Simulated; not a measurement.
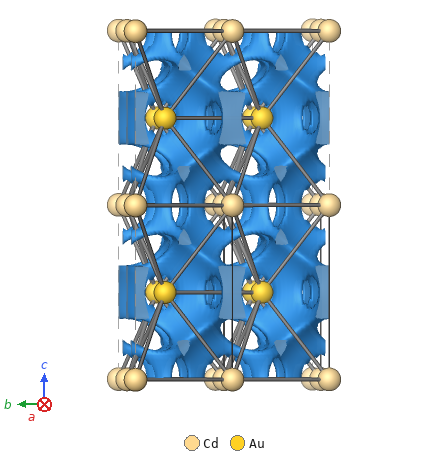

The blue surface encloses the points that the centre of a probe sphere of radius 0.10 Å can occupy in CdAu in space group P-6m2, computed on a grid of about 0.13 Å (2×2×2 cells shown, view from a free direction; pale faces close the region where the box cuts it).

Hard-sphere model; metallic radii: Cd 1.51 Å, Au 1.44 Å.

Source of the atomic positions: the input geometry of an electronic-structure calculation (not necessarily at equilibrium).

```
CELL_PARAMETERS angstrom
3.09033 0.00000 0.00000
-1.54517 2.67631 0.00000
0.00000 0.00000 4.60128
ATOMIC_POSITIONS crystal
Cd 0.00000 0.00000 0.00000
Au 0.33333 0.66667 0.50000
```

### Is the space open to the probe made of pockets or channels?

Where they connect, they form a three-dimensional network.

### What share of the cell can the probe's centre reach?

About 16 % of the volume (6.2 Å³ of 38.1 Å³).

### Give the largest included and the largest free sphere.

The largest sphere that fits anywhere has a diameter of 1.30 Å; the largest that can travel through the crystal, about 0.5 Å.

### How does the connectivity change as the probe shrinks?

Below a radius of about 0.27 Å the space forms one-dimensional channels along [001]. Below a radius of about 0.26 Å the space forms a three-dimensional network. These are grid estimates, good to about 0.05 Å.

The r2SCAN single point behind this (2 atoms in its input) took 25 s on one thread (processor not recorded). Launch command: `dft run input.yaml --threads 1 --pin off --max-ram 1228MiB --backend cpu --events-out ev --progress --plain --runs-dir out`. The program was a development build.
